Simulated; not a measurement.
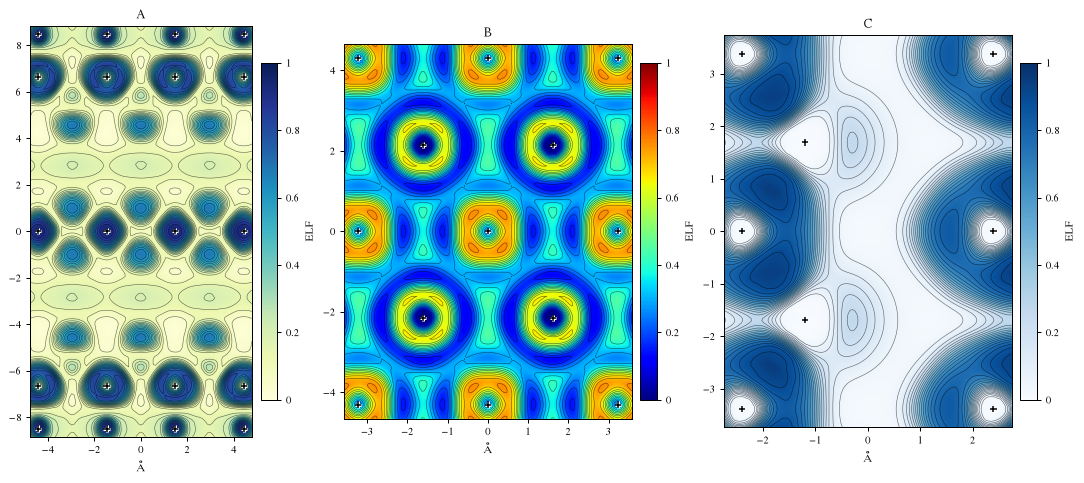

The electron localisation function of 3 systems, each on a plane through atoms (crosses mark nuclei in the plane).

All numbers below come from an electronic-structure code, Kohn-Sham DFT of a periodic cell, PBE, built-in PAW.

System 1: BeS, the (110) plane of the conventional cell. Space group F-43m; computed pressure about 6 GPa in this cell.

```xyz
8
Lattice="4.7845 0.0000 0.0000 0.0000 0.0000 -4.7845 0.0000 4.7845 0.0000" Properties=species:S:1:pos:R:3 pbc="T T T"
S     3.5883    1.1961   -3.5883
S     1.1961    3.5883   -3.5883
S     1.1961    1.1961   -1.1961
S     3.5883    3.5883   -1.1961
Be    2.3922    0.0000   -2.3922
Be    0.0000    2.3922   -2.3922
Be    0.0000    0.0000    0.0000
Be    2.3922    2.3922    0.0000
```

System 2: TiMo, the (010) plane of the conventional cell. Space group Cmmm; a cell that goes back to a database of computed crystals (as listed there, or changed since), not necessarily the ambient phase; computed pressure about −7 GPa in this cell.

System 3: CrCuO₂, the (010) plane of the conventional cell. Space group R-3m; computed pressure about 8 GPa in this cell; spin-polarised.

### Match each panel to its system.

Panel A is system 3, CrCuO₂: the plane holds Cu, Cr and O. Cu–O (1.83 Å): the ELF peaks at about 0.85 in the valence shell of O, 0.6 Å from its nucleus, and is about 0.25 at the midpoint: no shared electron pair shows on this line. Panel B is system 2, TiMo: the plane holds Mo and Ti. Ti–Mo (2.69 Å): the ELF is about 0.30 at the midpoint: no shared electron pair shows on this line. Panel C is system 1, BeS: the plane holds S and Be. Be–S (2.07 Å): the ELF peaks at about 0.95 between the atoms: a polar covalent bond.

Timing: 3 timed runs behind this (PBE single point; inputs of 2 to 4 atoms) needed 1.2 to 17 s of wall time each, on one thread of Intel Xeon at 2.3 GHz. Launch command: `dft run input.yaml --threads 1 --pin off --max-ram 3584MiB --backend cpu --events-out ev --progress --plain --runs-dir out`. The hosts were shared with other jobs. The program was a development build.
